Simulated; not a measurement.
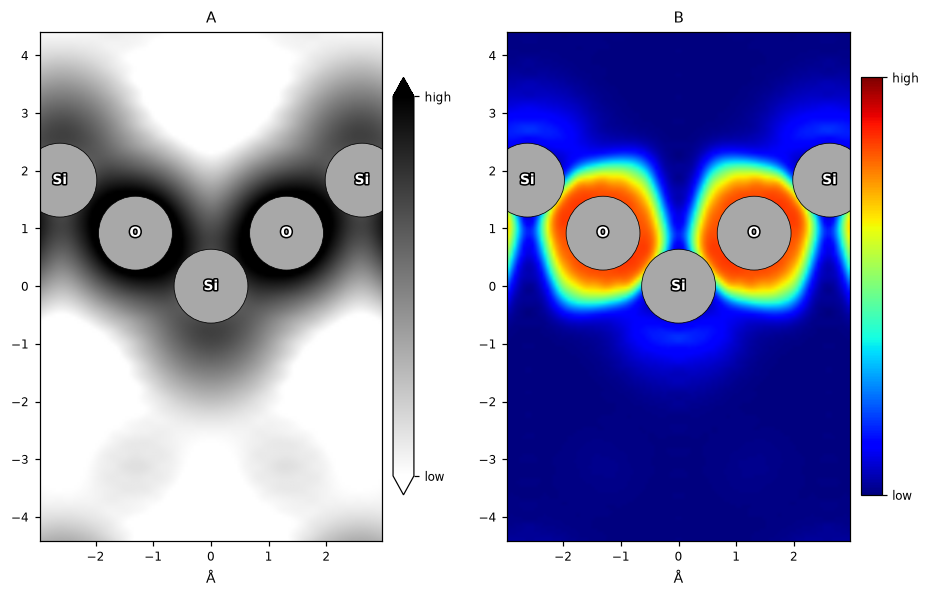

SiO2: 2 fields on the (010) plane of the conventional cell, with unlabelled colour scales. Grey discs cover the atomic cores.

Space group Pmma; a cell that goes back to a database of computed crystals (as listed there, or changed since), not necessarily the ambient phase.

Theory: DFT, r2SCAN, plane-wave PAW, default files, scalar-relativistic.

### The panels show electron localisation function and valence pseudo-density in some order. Assign them.

Panel A: valence pseudo-density. Panel B: electron localisation function. From the grid: Si–O (1.60 Å): the density is about 1.3 e/Å³ at the midpoint; the ELF peaks at about 0.85 between the atoms, as expected for a shared but strongly polarised pair.

Cost: the run behind this (18 atoms in its input) needed 45 s of wall time on one thread of Arm Neoverse V2. The host was shared, so the time is rough. The program was a development build.
